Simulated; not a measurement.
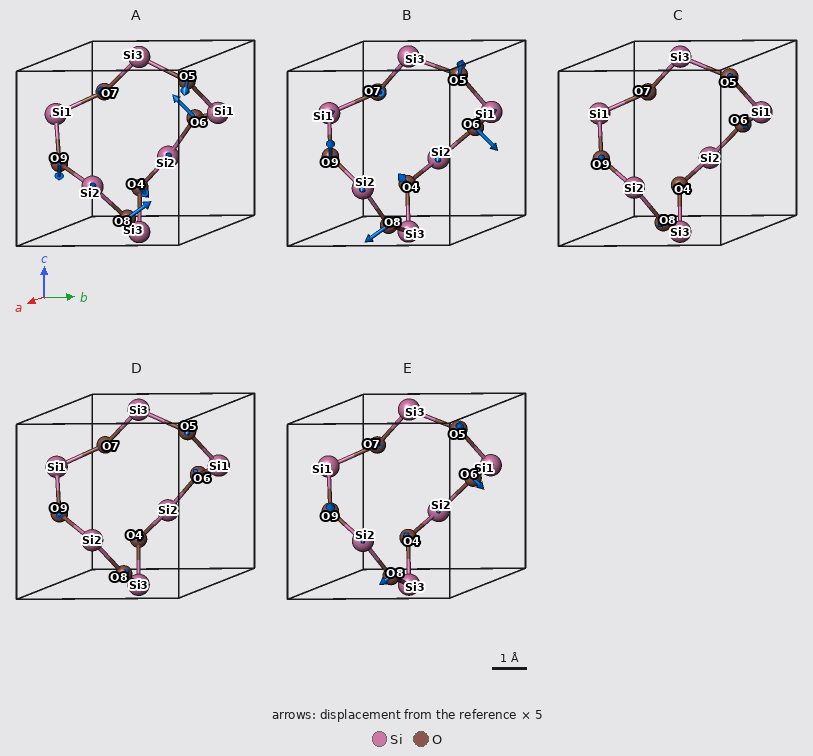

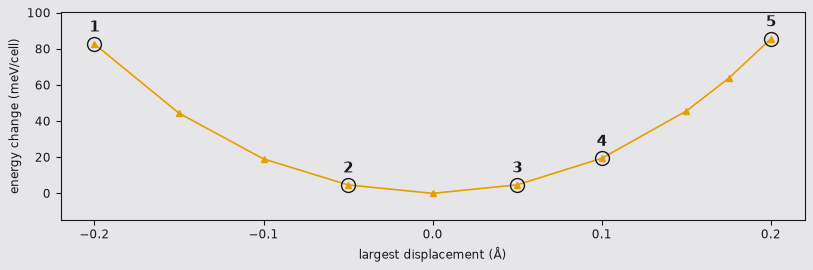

Energy scan for crystalline SiO₂ (P3_221), in which a normal mode at the zone centre (one arbitrary combination within a set of 2 degenerate modes) is frozen in with the cell fixed, the amplitude being the largest displacement of an atom. The frames are shuffled; the numbered points of the plot belong to them. A ball-and-stick model of the cell of the calculation, seen from a free direction. Blue arrows: displacements from the reference.

The calculation used an electronic-structure code, DFT PBE+D3(BJ), scalar-relativistic, plane waves, PAW. Settings: plane-wave cutoff 420 eV; k-point mesh 6 × 6 × 4; occupations gaussian; smearing width 0.05 eV; no spin polarisation. Energies (free energies at the smearing named) are counted from the relaxed crystal.

Question: Which frame belongs to which numbered point?

Answer: Point 1 is frame A (the amplitude −0.20 Å, 82.7 meV/cell); 2 is frame D (the amplitude −0.05 Å, 4.7 meV/cell); 3 is frame C (the amplitude 0.05 Å, 4.7 meV/cell); 4 is frame E (the amplitude 0.10 Å, 19.4 meV/cell); 5 is frame B (the amplitude 0.20 Å, 85.6 meV/cell). The harmonic wavenumber of the mode is 128 cm⁻¹, a stable vibration. The lowest computed point lies at the amplitude 0.00 Å (0.0 meV/cell). At the ends of the scan the energy is 82.7 meV/cell (−0.20 Å) and 85.6 meV/cell (0.20 Å). The well is nearly symmetric.

Wall time of the runs, where recorded: PBE+D3(BJ) single point (10 runs, 9 atoms), 2.5 to 5.5 s each; PBE+D3(BJ) phonon run, 48 s. They ran on 2 threads of Intel Xeon 6975P-C (Granite Rapids). Launch command: `dft run input.yaml --threads 2 --pin off --max-ram 5120MiB --backend cpu --events-out ev --progress --plain --runs-dir out`. The times give a sense of scale, and aren't a controlled comparison. The hosts were shared, and the program was a development build.
